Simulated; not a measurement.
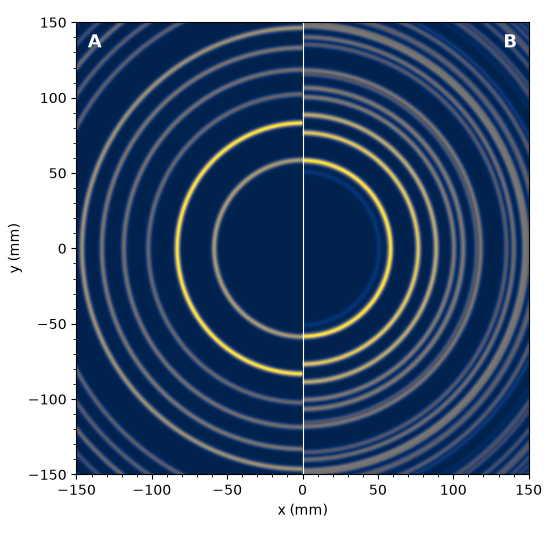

Simulated X-ray powder rings on a flat area detector normal to the beam: λ = 0.3100 Å, sample-to-detector distance 580 mm, axes in mm from the beam centre, for a fine-grained powder without texture. Kinematic intensities with B = 0.5 Å² for all atoms, without absorption; brightness goes as intensity to the power 0.5, clipped at the top. Reflections closer than the ring width show as one ring. The left and right halves show two different samples, each scaled to its strongest ring.

Structure 1:
```
Ti Se
1.0
     4.09233    0.00000    0.00000
    -2.04617    3.54406    0.00000
     0.00000    0.00000    6.31645
Ti Se
2 2
Cartesian
  0.0000 0.0000 0.0000
  0.0000 0.0000 3.1582
  0.0000 2.3627 1.5791
  2.0462 1.1814 4.7373
```

Structure 2:
```xyz
2
Lattice="3.0800 0.0000 0.0000 0.0000 3.0800 0.0000 0.0000 0.0000 3.0800" Properties=species:S:1:pos:R:3 pbc="T T T"
Os    0.0000    0.0000    0.0000
Ti    1.5400    1.5400    1.5400
```

Origins: 1, the geometry relaxed with DFT, PAW plane waves, r2scan+U; the starting structure was generated, so it need not be a known form of this composition; 2, the end point of a relaxation with the program, DFT, PAW plane waves, r2scan, spin-orbit.

Which structure gives which half?

Answer. Half A is structure 2 (TiOs): 100 at 58.6 mm (d = 3.08 Å), 110 at 83.2 mm (d = 2.18 Å), 111 at 102.3 mm (d = 1.778 Å), 200 at 118.6 mm (d = 1.540 Å).
Half B is structure 1 (TiSe): 002 + 101 at 58.3 mm (d = 3.16 + 3.09 Å), 102 at 76.8 mm (d = 2.36 Å), 110 at 88.6 mm (d = 2.05 Å), 103 at 100.4 mm (d = 1.810 Å).

Time and hardware: of two timed runs behind this (inputs of 2 to 4 atoms), the shorter needed 16 s of wall time and the longer 1.8 min, on 2 threads of AMD EPYC 9R45 (Zen 5) or Arm Neoverse V1. Launch command: `dft run input.yaml --threads 2 --pin off --max-ram 3584MiB --backend cpu --events-out ev --progress --plain --runs-dir out`. The hosts were shared with other jobs. The program was a development build.
